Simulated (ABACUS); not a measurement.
## A series of single points on Cs2O

System: Cs2O (R-3m, 3 atoms in the cell).
Method: Kohn-Sham DFT of a periodic cell, PBE, PseudoDojo NC SR 0.4.1 PBE standard, no spin polarisation (ABACUS 3.10.1).

The 7 runs differ only in the geometry, by an even scaling of the cell at fixed fractional positions. The structure derives from an entry of the Crystallography Open Database.

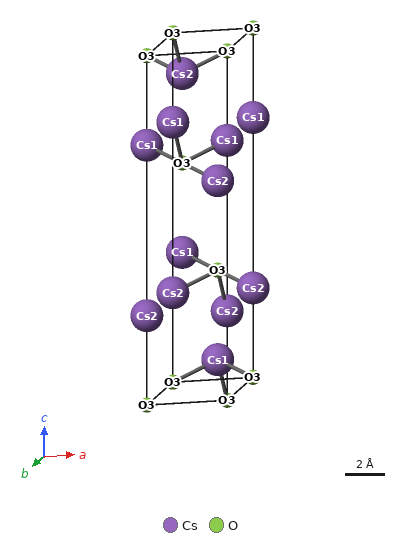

Figure 1. The structure of run 4 (ball-and-stick view of the cell 3 times as large as that of the calculation, set on its symmetry axes, seen at an oblique angle; atoms are numbered from 1 in the order of the input).

**Input file of run 4**
```
INPUT_PARAMETERS
suffix              Cs2O
calculation         scf
basis_type          pw
pseudo_dir          ./
symmetry            1
dft_functional      pbe
ecutwfc             84
pseudo_rcut         10
nspin               1
nbands              16
ks_solver           dav
smearing_method     fd
smearing_sigma      0.00367493
scf_thr             1e-08
scf_nmax            100
mixing_type         broyden
mixing_beta         0.7
cal_force           1
cal_stress          1
kpar                4
```

**File STRU of run 4**
```
ATOMIC_SPECIES
Cs 132.9055 Cs.upf
O 15.9990 O.upf

LATTICE_CONSTANT
1.8897261246

LATTICE_VECTORS
2.1280000000 1.2286013728 6.3300000000
-2.1280000000 1.2286013728 6.3300000000
0.0000000000 -2.4572027457 6.3300000000

ATOMIC_POSITIONS
Direct

Cs
0.0
2
0.7440000000 0.7440000000 0.7440000000 1 1 1
0.2560000000 0.2560000000 0.2560000000 1 1 1

O
0.0
1
0.0000000000 0.0000000000 0.0000000000 1 1 1
```

**File KPT of run 4**
```
K_POINTS
0
Gamma
7 7 7 0 0 0
```

Command:
```bash
OMP_NUM_THREADS=1 mpirun -np 4 abacus > log
```

Run 6 differs from it as follows:
```diff
-2.1280000000 1.2286013728 6.3300000000
--2.1280000000 1.2286013728 6.3300000000
-0.0000000000 -2.4572027457 6.3300000000
+2.1560032113 1.2447690344 6.4132990262
+-2.1560032113 1.2447690344 6.4132990262
+0.0000000000 -2.4895380689 6.4132990262
```

**Results, with one run withheld**

```tsv
run	volume per atom (Å³)	free energy per atom, from the lowest run given (meV)	pressure (GPa)	gap on the mesh (eV)
1	31.113	24.29	2.62	1.39
2	31.775	14.79	1.98	1.31
3	32.437	7.81	1.40	1.24
4	33.099	3.07	0.89	1.17
5	33.761	0.33	0.43	1.11
6	34.423	?	?	?
7	35.085	0.00	−0.34	0.99
```

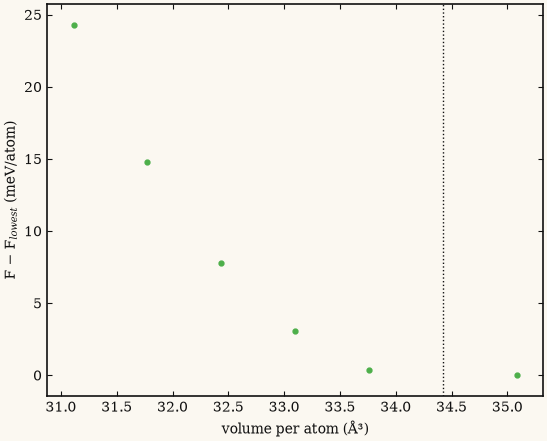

Figure 2. Free energy per atom of the runs given; the dotted line marks run 6.

Estimate the energy of run 6 from the others.

A cubic polynomial in V^(−2/3) (the Birch–Murnaghan form), fitted to the 6 runs given, misses them by under 0.01 meV per atom. With x = V^(−2/3) − 0.09752 Å⁻², it reads F = 4.6961 + 3441.3 x + 5.6395e+05 x² + 2.7603e+06 x³ (meV per atom). At run 6 it gives −0.63 meV per atom, and the run itself gives −0.63. The slope of the fit gives a pressure −dF/dV of 0.03 GPa there, and the run prints 0.03 GPa. The fit has its minimum at 34.479 Å³ per atom, where V d²F/dV² gives 19.8 GPa. Cell shape and fractional positions are held, so this is the stiffness under even scaling; the relaxed bulk modulus wasn't computed and can be far lower in a crystal of layers, chains or molecules like this one. The gap on the mesh goes, without turning, from 1.39 eV in run 1 to 0.99 eV in run 7; run 6 has 1.05 eV. These are gaps of this functional on this mesh, which can miss the band edges; they aren't the measured gap.

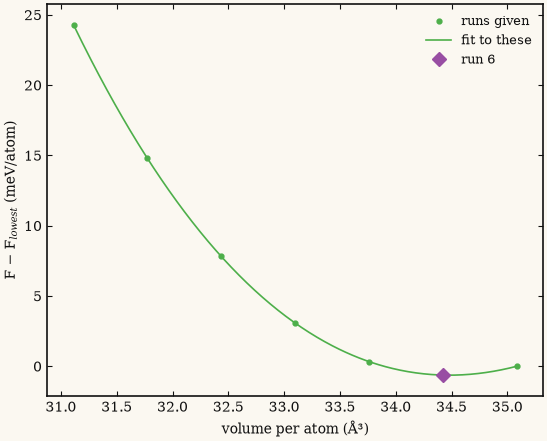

Figure 3. The fit and the withheld run.

**Some lines of the output (run 6)**
```
[...]
 E_Fermi        0.4765935228         6.4843875405
 E_Fermi        0.4784303426         6.5093787548
 E_Fermi        0.4871400173         6.6278799590
 E_Fermi        0.4853192793         6.6031075471
 E_Fermi        0.4847640522         6.5955532953
 E_Fermi        0.4852121782         6.6016503623
 E_Fermi        0.4851346165         6.6005950820
 E_Fermi        0.4852834694         6.6026203288
 E_KS(sigma->0) -126.6355056018      -1722.9644452958
 E_Fermi        0.4852483120         6.6021419883
 final etot is -1722.9644462 eV
 EFERMI = 6.6021419883 eV
 TOTAL-PRESSURE: 0.266603 KBAR
 !FINAL_ETOT_IS -1722.9644461616051103 eV
```

Run times: 7 timed runs behind this (PBE equation of state; inputs of 3 atoms) took 2.5 to 3.9 min of wall time each (median 2.7 min), on 4 MPI ranks of Intel Xeon Platinum 8259CL (Skylake/Cascade Lake). The hosts were shared with other jobs.
